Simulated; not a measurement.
## SrAl2: an electron-density study

Space group Fd-3m. The cell comes from a database of computed structures, not from a measurement.

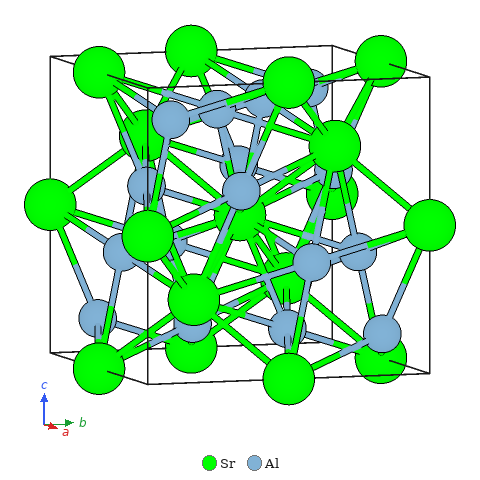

The conventional cell.

Input file:

```
crystal:
  lattice:
    - [0.0, 4.1287469659, 4.1287469659]
    - [4.1287469659, 0.0, 4.1287469659]
    - [4.1287469659, 4.1287469659, 0.0]
  atoms:
    - { symbol: Sr, position: [0.0, 0.0, 0.0] }
    - { symbol: Sr, position: [0.25, 0.25, 0.25] }
    - { symbol: Al, position: [0.625, 0.625, 0.625] }
    - { symbol: Al, position: [0.125, 0.625, 0.625] }
    - { symbol: Al, position: [0.625, 0.125, 0.625] }
    - { symbol: Al, position: [0.625, 0.625, 0.125] }
basis:
  ecutwfc: 420
  fft_grid_basis: typed
kpoints:
  mp_grid: { grid: [8, 8, 8] }
hamiltonian:
  xc: pbe
  pseudopotentials: { kind: paw }
scf:
  occupations: { method: gaussian, width: 0.05 }
output:
  forces: true
  stress: true
  eigenvalues: true
  bader: true
  write_density: true
  volumetric_format: npy
  elf: true
```

Run with:

```sh
dft run input.yaml --threads 2 --pin off --max-ram 4096MiB --backend cpu --events-out ev --progress --plain --runs-dir out
```

The picture shows the conventional cell (a = 8.26 Å, b = 8.26 Å, c = 8.26 Å, α = 90.00°, β = 90.00°, γ = 90.00°).

Theory: DFT PBE, scalar-relativistic, plane waves, PAW.

Core electrons are frozen (PAW), so the maps are meaningful between the atoms, not at the nuclei.

## 1. Bonding charge

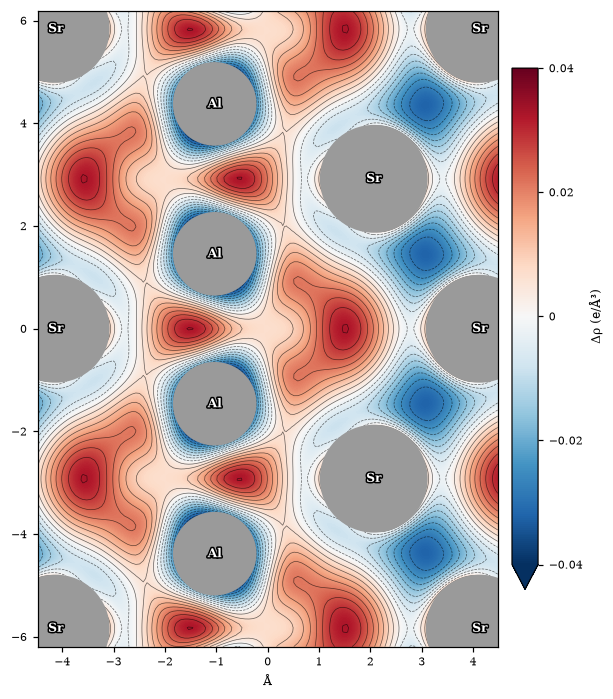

Density of the crystal less the sum of free-atom densities: a map on the (110) plane of the conventional cell, with grey discs over the atomic cores. Cores are masked to 1.0 Å (Sr) and 0.8 Å (Al).

Q: Describe the bonding charge.

A: Al–Al (2.92 Å): Δρ is +0.02 e/Å³ at the midpoint.
Al–Sr (3.42 Å): Δρ is about zero at the midpoint.
Sr–Sr (3.58 Å): Δρ is −0.03 e/Å³ at the midpoint.
Over the whole cell, outside the masked cores, the largest gain, 0.03 e/Å³, lies 1.5 Å from an aluminium nucleus, and the largest loss, 0.03 e/Å³, lies 1.8 Å from a strontium nucleus.
The rearranged charge, half the integral of |Δρ|, is about 0.14 e an atom.
Bader charges: Sr +1.13 and Al −0.57 e. Among metals such charges hang on how the charge between the atoms is shared out.

## 2. One group of states

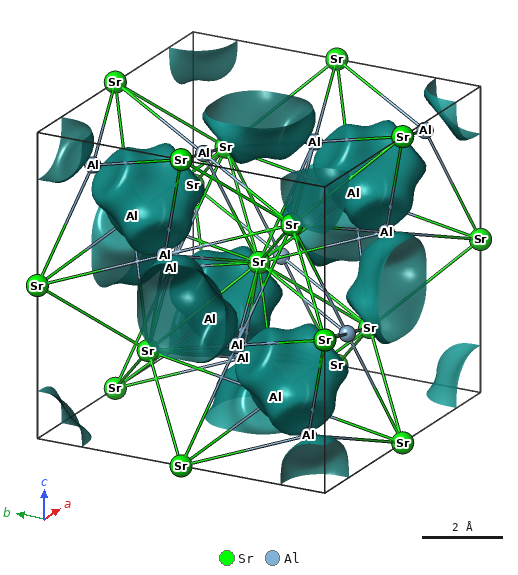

Density of the Kohn–Sham states from −8.3 to −5.5 eV about the Fermi level (the lower third of the occupied valence band), scaled to one electron a cell: teal surface at 0.015 1/Å³, in the conventional cell seen at an oblique angle.

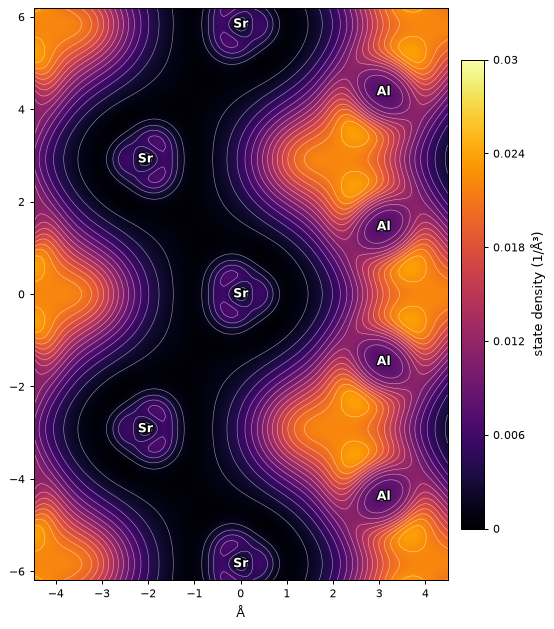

Second picture: a map on the (101) plane of the conventional cell.

Q: Describe these states.

A: Löwdin projections on the PAW files' atomic orbitals give Al 3s (50 %) and Al 3p (40 %). At the bottom of an sp band the diffuse p orbitals of such a set take a share of s-like charge between the atoms, so the p share there is overstated. In space (atomic cells sized by Bader volumes) the density divides as Al about 90 % and Sr about 10 %.

## 3. Change of volume

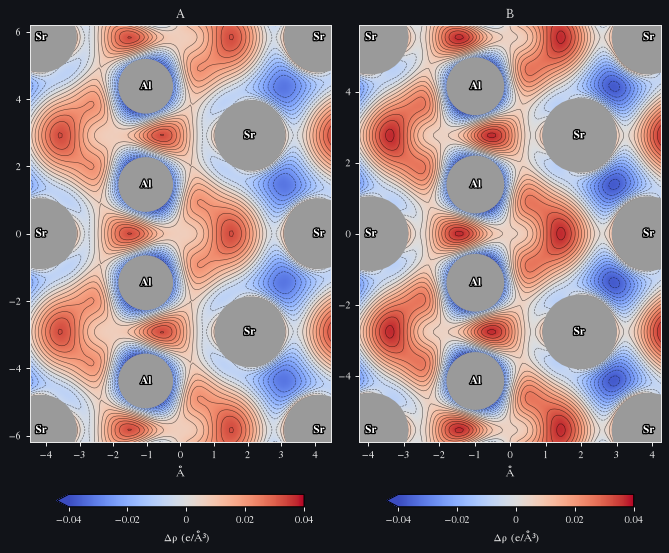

SrAl2: deformation density on the (011) plane of the conventional cell at two volumes, with the same fractional coordinates and one colour scale. Grey discs cover the cores.

Q: How do the two volumes compare, and how does the bonding charge respond?

A: A is the larger cell: B has 85 % of the volume of A.
- From A to B, Al–Al goes from 2.92 to 2.77 Å, and Δρ at its midpoint from +0.02 to +0.03 e/Å³.
- From A to B, Al–Sr goes from 3.42 to 3.24 Å, and Δρ at its midpoint stays at about zero.
- The pressure is 1 GPa in A and 12 GPa in B.
- The rearranged charge is 0.14 e an atom in A and 0.14 e in B.

## 4. Putting it together

The two pressures give a mean stiffness −ΔP/Δln V of about 69 GPa over this range, with the atoms held at their fractional positions.

Run times: 22 s (base cell), 5.9 s (state densities) and 25 s (scaled cell), on 2 threads of Arm Neoverse N1, with other jobs on the host.
